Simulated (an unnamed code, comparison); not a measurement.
System: RuB₂ (orthorhombic), space group Pmmn (No. 59).

Calculation (unnamed code): density functional and related methods for the ideal system with static nuclei, beside a published experiment.

The measurement: powder XRD, Rietveld; polycrystalline powder.

Settings: LDA: 420 eV, k mesh 12×8×10, own relaxed cell; PBE: 420 eV, k mesh 12×8×10, own relaxed cell; PBE+D3(BJ): 420 eV, k mesh 12×8×10, own relaxed cell; PBEsol: 420 eV, k mesh 12×8×10, own relaxed cell; r2SCAN: 500 eV, k mesh 12×8×10, own relaxed cell.

What does the calculation give for the lattice constant a (Pmmn, standard setting) by several levels of theory beside the measured value? The cases: LDA; PBE; PBE+D3(BJ); PBEsol; r2SCAN.

The measured value is 2.8657 ± 0.0003 Å. Nearest: r2SCAN. From nearest to farthest: r2SCAN 2.872 (+0.2 %); PBEsol 2.854 (−0.4 %); PBE 2.879 (+0.4 %); PBE+D3(BJ) 2.850 (−0.6 %); LDA 2.833 (−1.1 %) (values in Å). The measurement lies within the span of the levels: LDA falls short and PBE overshoots, the usual pattern of over- and underbinding.

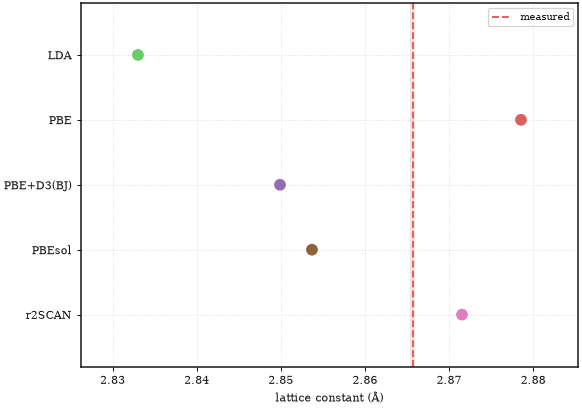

Caveats: about the measurement and the calculation: same cell edge; the paper's b is a in the standard Pmmn setting used here, matched by axis swap and length; runs made as convergence tests (coarser mesh, lower cutoff, thinner slab) are left out here.

Notes kept with the whole set of runs made for this paper; some concern runs or levels that aren't shown here:
- The levels marked 'coarse k mesh' or 'cutoff lowered' are unconverged on purpose, to show what the saving costs.
- The levels differ in their occupations: smearing of 0.15 eV for PBE, coarse k mesh, PBE, PBEsol, r2SCAN; smearing of 0.1 eV for LDA, PBE+D3(BJ).

Timing: 16 of the runs behind this (unnamed code; inputs of 6 atoms) took 2.1 s to 12 min of wall time each (median 69 s), on 1 to 4 threads of various Arm Neoverse and Intel Xeon processors. For example: r2SCAN single point, 2.1 s on 4 threads; PBE+D3(BJ) cell relaxation, 50 s on 2 threads; PBE cell relaxation (3 runs), 67 s to 1.8 min each on 1 to 2 threads; PBEsol elastic-constant run, 12 min on 2 threads. This isn't a like-for-like benchmark. The hosts were shared, so the times are rough. The unnamed code was a development build.
